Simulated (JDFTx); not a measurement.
# Wannier calculation of Sn

Sn (P-1, 1 atom in the cell), computed with Kohn-Sham DFT of a periodic cell, PBEint, PseudoDojo-SR-PBE-0.5-standard, no spin polarisation (JDFTx 1.7.0 (patched build)).

The structure derives from a Materials Project entry.

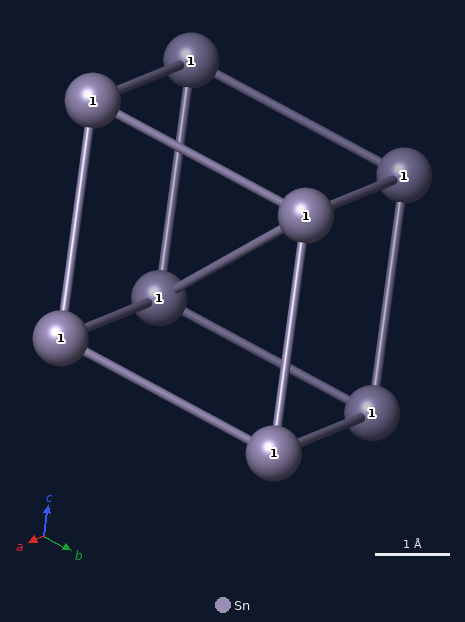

*The structure as given in the input (ball-and-stick view of the cell of the calculation, seen slightly off an axis; atoms are numbered from 1 in the order of the input).*

Near neighbours in the crystal (not all of them lie inside the picture): Sn has 8 Sn at 3.27 to 3.30 Å.

Key numbers

- outcome: converged
- space group (tolerance 0.01 Å): P-1 (2)
- hardware: 1 thread of Arm Neoverse V2, 24 GiB of memory available, shared host
- wall time: 1 s
- peak memory: 0.08 GiB

Notes

Points of doubt noted for this run: coarse mesh; may be a local minimum.

Input file
```
lattice \
   -3.5737333941     3.5850207849     3.5588172567 \
    3.5863085577    -3.6311790841     3.6162629466 \
    3.5398353735     3.5959933096    -3.5847058999
coords-type Lattice
ion Sn     0.0000000000     0.0000000000     0.0000000000 1

ion-species pseudo/Sn.upf
elec-cutoff 36
elec-ex-corr gga-x-pbeint gga-c-pbeint
kpoint-folding 5 5 5
elec-smearing Fermi 0.0018374661
elec-n-bands 20
forces-output-coords Cartesian

wannier-initial-state run.$VAR
wannier-dump-name wannier.$VAR
wannier localizationMeasure FiniteDifference addAtomicOrbitals yes ignorePtillGroup 12 projectionThresholds 0.05 0.95 saveWfnsRealSpace no
wannier-minimize nIterations 1000 energyDiffThreshold 1e-6
```

Launched with:
```bash
wannier -c 1 -i wannier.in -o wannier.out
```

Log
```
*************** JDFTx 1.7.0 (patched build) ***************

Input parsed successfully to the following command list (including defaults):
[... the input with its defaults ...]

---------- Setting up symmetries ----------

Non-trivial transmission matrix:
[   1  -1   0  ]
[   1   0   0  ]
[   1   0   1  ]
with reduced lattice vectors:
[      3.570105      3.573733      3.558817  ]
[      3.571392     -3.586309      3.616263  ]
[      3.551123     -3.539835     -3.584706  ]

Found 2 point-group symmetries of the bravais lattice
Found 2 space-group symmetries with basis
Applied RMS atom displacement 0 bohrs to make symmetries exact.

---------- Initializing the Grid ----------
R =
[     -3.57373      3.58502      3.55882  ]
[      3.58631     -3.63118      3.61626  ]
[      3.53984      3.59599     -3.58471  ]
unit cell volume = 183.575
G =
[ 0.000433028   0.877874   0.886032  ]
[   0.878151 0.00729565   0.879169  ]
[   0.881344   0.874204 0.00410294  ]
Minimum fftbox size, Smin = [  36  36  36  ]
Chosen fftbox size, S = [  36  36  36  ]

---------- Exchange Correlation functional ----------
Initialized LibXC exchange functional 'PBE for hybrid interfaces'
Initialized LibXC correlation functional 'PBE for hybrid interfaces'

---------- Setting up pseudopotentials ----------
Width of ionic core gaussian charges (only for fluid interactions / plotting) set to 0

Reading pseudopotential file 'pseudo/Sn.upf':
  'Sn' pseudopotential, 'PBE' functional
  Generated using ONCVPSP code by D. R. Hamann
  14 valence electrons, 3 orbitals, 6 projectors, 1001 radial grid points, with lMax = 2
    4D    l: 2   occupation: 10.0   eigenvalue: -0.949566
    5S    l: 0   occupation:  2.0   eigenvalue: -0.387678
    5P    l: 1   occupation:  2.0   eigenvalue: -0.135764
  Core radius for overlap checks: 2.33 bohrs.

Initialized 1 species with 1 total atoms.

Folded 1 k-points by 5x5x5 to 125 k-points.

---------- Setting up k-points, bands, fillings ----------
Reduced to 63 k-points under symmetry.
Computing the number of bands and number of electrons
Reading initial fillings from 'run.fillings'.
nElectrons:  14.000000   nBands: 20   nStates: 63

----- Setting up reduced wavefunction bases (one per k-point) -----
average nbasis = 1893.592 , ideal nbasis = 1893.919

---------- Setting up ewald sum ----------
Optimum gaussian width for ewald sums = 2.234622 bohr.
Real space sum over 2197 unit cells with max indices [  6  6  6  ]
Reciprocal space sum over 2197 terms with max indices [  6  6  6  ]

---------- Allocating electronic variables ----------
Reading eigenvalues from 'run.eigenvals'.
Initializing wave functions:  reading from 'run.wfns'

----- Initializing Supercell corresponding to k-point mesh -----
Lattice vector linear combinations in supercell:
[   5   0   0  ]
[   0   5   0  ]
[   0   0   5  ]
Supercell lattice vectors:
[  -17.8687  17.9251  17.7941  ]
[  17.9315  -18.1559  18.0813  ]
[  17.6992  17.98  -17.9235  ]

---------- Initializing Wannier Function solver ----------

Adding atomic orbitals as trial orbitals (ignoring semicore orbitals):
  Added 9 orbitals each for 1 Sn atoms.
  Ignored 0 semicore bands overall.
  Ignored 0 outer-p bands overall.

---------- Initializing supercell grid for Wannier functions ----------
Setting up finite difference formula on k-mesh ... found a 12 neighbour formula.
nbasis = 3047 for k = [   0.000   0.000   0.000  ]

Computing initial overlaps ... done.
WannierMinimize: Iter:   0  Omega:  4.382994331934076e+01  |grad|_K:  1.487e+00
WannierMinimize: Iter:   1  Omega:  4.209152005370103e+01  |grad|_K:  8.835e-01  alpha:  1.000e+00  linmin: -9.543e-01
WannierMinimize: Iter:   2  Omega:  4.152553458087782e+01  |grad|_K:  9.197e-01  alpha:  1.000e+00  linmin:  5.340e-01
WannierMinimize: Iter:   3  Omega:  4.121771166845768e+01  |grad|_K:  3.795e-01  alpha:  1.000e+00  linmin:  7.146e-01
WannierMinimize: Iter:   4  Omega:  4.116840374224973e+01  |grad|_K:  3.667e-02  alpha:  1.000e+00  linmin:  5.279e-01
WannierMinimize: Iter:   5  Omega:  4.116791286522344e+01  |grad|_K:  7.554e-03  alpha:  1.000e+00  linmin:  5.908e-02
WannierMinimize: Iter:   6  Omega:  4.116788362521986e+01  |grad|_K:  4.021e-03  alpha:  1.000e+00  linmin: -8.323e-01
WannierMinimize: Iter:   7  Omega:  4.116786709897453e+01  |grad|_K:  1.696e-03  alpha:  1.000e+00  linmin: -2.101e-01
WannierMinimize: Iter:   8  Omega:  4.116786556264938e+01  |grad|_K:  1.956e-03  alpha:  1.000e+00  linmin:  3.641e-01
WannierMinimize: Iter:   9  Omega:  4.116786447220169e+01  |grad|_K:  3.862e-04  alpha:  1.000e+00  linmin: -7.242e-02
WannierMinimize: Iter:  10  Omega:  4.116786439934709e+01  |grad|_K:  2.712e-04  alpha:  1.000e+00  linmin: -6.784e-01
WannierMinimize: Iter:  11  Omega:  4.116786427851989e+01  |grad|_K:  2.917e-04  alpha:  1.000e+00  linmin: -4.589e-01
WannierMinimize: Converged (|Delta Omega|<1.000000e-06 for 2 iters).

Optimum spread:
	Omega:  4.116786427851989e+01
	OmegaI: 2.663066656838980e+01

Centers in lattice coords:
	[ -4.71402e-11 1.03823e-13 -1.16691e-10 ] spread: 5.92662 bohr^2
	[ 1.43156e-10 2.50498e-11 1.28522e-10 ] spread: 9.20322 bohr^2
	[ -5.46646e-11 -6.21088e-11 1.60194e-11 ] spread: 9.32845 bohr^2
	[ -3.23606e-12 5.93743e-11 5.70982e-11 ] spread: 9.28194 bohr^2
	[ 1.92082e-12 -4.88982e-13 -1.35155e-12 ] spread: 1.48215 bohr^2
	[ -4.43247e-12 -1.28857e-12 -1.08949e-12 ] spread: 1.48228 bohr^2
	[ -3.20038e-12 -2.15747e-12 -5.32605e-13 ] spread: 1.49028 bohr^2
	[ -7.80496e-13 -2.91073e-12 -7.96497e-13 ] spread: 1.48243 bohr^2
	[ -2.35198e-12 2.74954e-12 -1.10185e-12 ] spread: 1.49049 bohr^2
Dumping 'wannier.mlwfH' ... done. Relative discarded imaginary part: 2.400496e-08
Done!
```
